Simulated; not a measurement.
A periodic structure is given below.

```yaml
crystal:
  lattice:
    - [5.17310, 0.00000, 0.00000]
    - [0.00000, 3.33810, 0.00000]
    - [0.00000, 0.00000, 5.60490]
  atoms:
    - { symbol: Si, position: [0.32128, 0.75000, 0.08250] }
    - { symbol: Si, position: [0.17872, 0.25000, 0.58250] }
    - { symbol: Si, position: [0.82128, 0.75000, 0.41750] }
    - { symbol: Si, position: [0.67872, 0.25000, 0.91750] }
    - { symbol: Ni, position: [0.00779, 0.25000, 0.18752] }
    - { symbol: Ni, position: [0.49221, 0.75000, 0.68752] }
    - { symbol: Ni, position: [0.50779, 0.25000, 0.31248] }
    - { symbol: Ni, position: [0.99221, 0.75000, 0.81248] }
```

### Before looking at a picture, describe the arrangement of atoms.

Formula: SiNi. Space group: Pnma (No. 62). Lattice: primitive orthorhombic. One cell contains 4 Si, 4 Ni, 8 atoms in all. Si is linked to six Ni at 2.28 to 2.40 Å. The coordination shell of Ni holds six Si at 2.28 to 2.40 Å. Some metal-metal contacts may not be counted. The bonds build a three-dimensional framework.

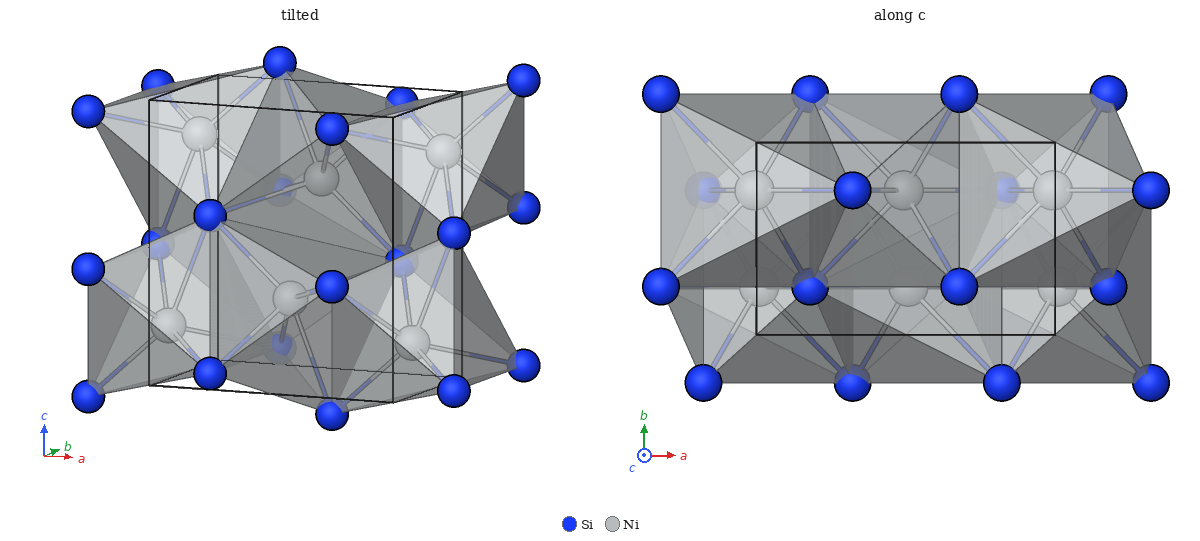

This polyhedral model is shown slightly off an axis and along the c axis. The edges of the conventional unit cell are marked. Some atoms of the next cells are drawn as well.

The model was built from a measured structure from the Crystallography Open Database. Earlier steps of the study may have refined or changed the cell and positions. It was run through an electronic-structure code as a DFT input.

The PBE single point behind this (8 atoms in its input) took 32 s of wall time on one thread of Intel Xeon Platinum 8488C (Sapphire Rapids), with a peak memory of 0.61 GiB. Command: `dft run input.yaml --threads 1 --pin off --max-ram 2560MiB --backend cpu --events-out ev --progress --plain --runs-dir out`. The host was shared, and the program was a development build.
